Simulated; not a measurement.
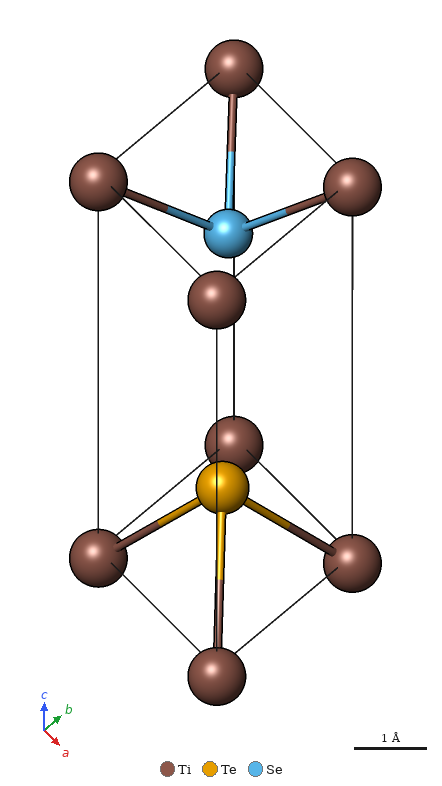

Ball-and-stick drawing of the structure, looking from a general direction. One conventional unit cell is outlined, and atoms on its boundary appear in each equivalent place.

A stick is drawn for Se–Ti up to 3.18 Å, Te–Ti up to 3.49 Å (cut-off distances).

**Which compound is drawn?**

TiTeSe. The cell holds 1 Ti, 1 Te, 1 Se, counting shared atoms by their share.

**Which of the Bravais lattices applies?**

Primitive hexagonal lattice; the crystal system is trigonal.

**What is the Hermann-Mauguin symbol of the space group?**

P3m1 (No. 156), with Ti on 1a, Te on 1c and Se on 1b.

**What lies around Te?**

Three Ti in a trigonal pyramidal arrangement at about 2.8 Å.

It goes back to a structure listed in the Materials Project. The geometry is the end of a relaxation with DFT PBE+D3(BJ), scalar-relativistic, plane waves, PAW.

Timing: the PBE+D3(BJ) cell relaxation behind this (3 atoms in its input) took 87 s of wall time on 2 threads of Arm Neoverse V1, with a peak memory of 0.5 GiB. The host was shared with other jobs. The program was a development build.
